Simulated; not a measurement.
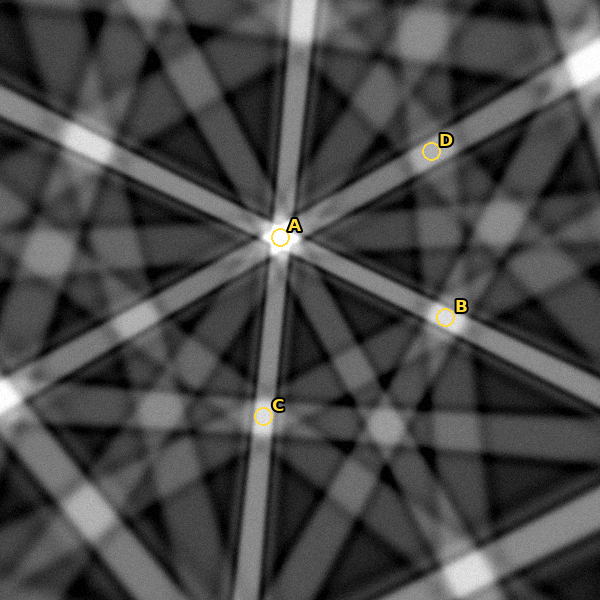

Simulated Kikuchi (electron backscatter) pattern at 10 kV: kinematic bands of width 2θ(Bragg) in gnomonic projection, seen from the camera side; the frame spans ±42° from its centre. Crystal: Ag, space group Fm-3m (No. 225), a = 4.052 Å. Structure: coordinates from a relaxation with DFT, PBEsol, plane waves (420 eV) with PAW, scalar-relativistic.

Pole A is [110] and pole B is [211].

**Index the poles C and D.**

C is [121], 30.0° from A and 33.6° from B. D is [310], 26.6° from A and 25.4° from B.

**Which band joins A and B, and how wide is it?**

It comes from the planes common to both zones. The strongest order is 1 -1 -1 with d = 2.340 Å, so the band is 2θ = 3.0° wide (λ = 0.1220 Å). Other orders of the same planes (2 -2 -2) lie on the same centre line with other widths.

A run of the PBEsol relaxation behind this needed 2.3 s on 4 threads (processor not recorded). The program was a development build.
